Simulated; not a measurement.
System: rocksalt KBr, space group Fm-3m (No. 225), 2 atoms in the primitive cell, in a cell relaxed beforehand; cubic a = 6.549 Å. Here the cell is stretched along z by ±0.5 %, with x and y held, and the atoms are carried along without relaxing. Level of theory: PBEsol, built-in PAW set, spin-orbit coupling, no magnetisation, 6×6×6 k mesh, 420 eV cutoff.

Unstrained, the conduction levels that are followed lie 4.18 eV (Γ) and 5.56 eV (X) above the valence top at Γ.

Q: How will the band edges respond?

A: For each 1 % of strain: −25 meV at Γ, +22 meV at X [001] and +10 meV at X [100]/[010]. For the X levels E[001] − E[100] = Ξu (εzz − εxx), and the splitting is +12 meV for 1 %, so Ξu = 1.2 eV. The fourfold valence top splits at 4 meV for each 1 % of strain, into two pairs, which gives |b| = 0.21 eV from a splitting of 2|b| (εzz − εxx).

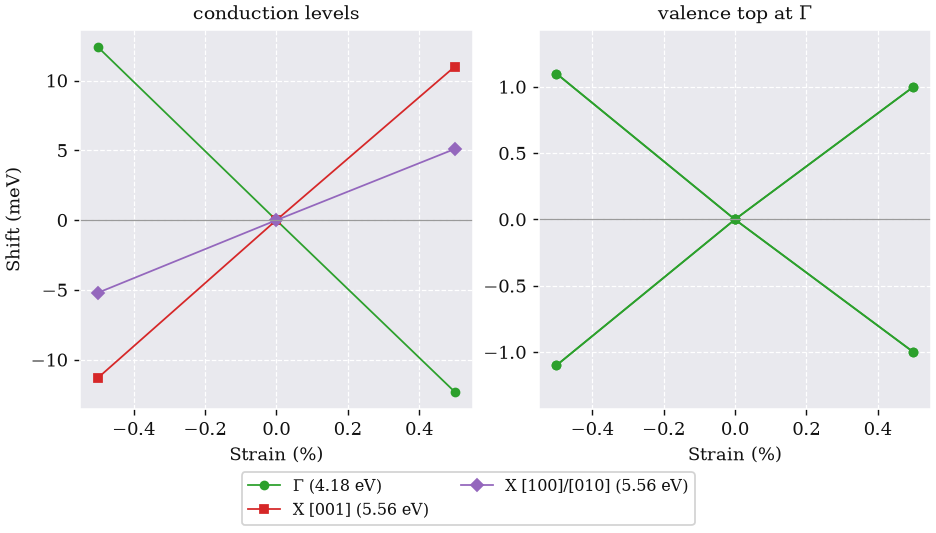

Shifts of the lowest conduction level at the points named, against the centre of the valence top at Γ (unstrained energies in the legend), and the splitting of that top about its centre. Directions are on the cubic axes.

The PAW data sets were made with another functional. LDA, GGA and most meta-GGA functionals understate gaps.

Timing: 3 timed runs behind this (inputs of 2 atoms) took 4.2 to 7 s of wall time each, on one thread of Intel Xeon 6975P-C (Granite Rapids). Launch command: `dft run input.yaml --threads 1 --pin off --max-ram 3072MiB --backend cpu --events-out ev --progress --plain --runs-dir out`. The hosts were shared with other jobs. The program was a development build.
